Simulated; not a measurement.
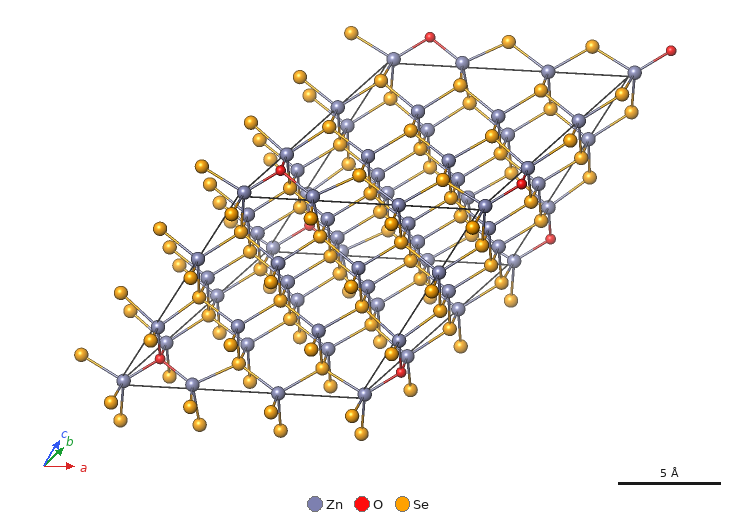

This ball-and-stick model is shown from a general direction. The frame is the simulation cell; atoms at its boundary are shown with their periodic copies. Some atoms of the next cells are drawn as well.

Lattice: a = 12.023 Å, b = 12.023 Å, c = 12.023 Å, α = 60.00°, β = 60.00°, γ = 60.00°.

The composition is Zn₂₇Se₂₆O.

**Lattice type?**

Face-centred cubic.

**What is Se bonded to?**

Each Se has four Zn in a tetrahedral arrangement at about 2.5 Å.

**What lies around O?**

Four Zn in a tetrahedral arrangement at about 2.1 Å.

**How far does the bonding extend?**

The bonds build a three-dimensional framework.

The structure was taken from a structure as deposited in the Crystallography Open Database, repeated into a supercell with a point defect put in. The atoms were relaxed in a fixed cell with DFT, PBE, plane-wave PAW, scalar-relativistic.

A run of the calculation behind this (54 atoms in its input) took 4.1 min on 4 threads of Arm Neoverse V1, with a peak memory of 5.8 GiB. The host was shared with other jobs. The program was a development build.
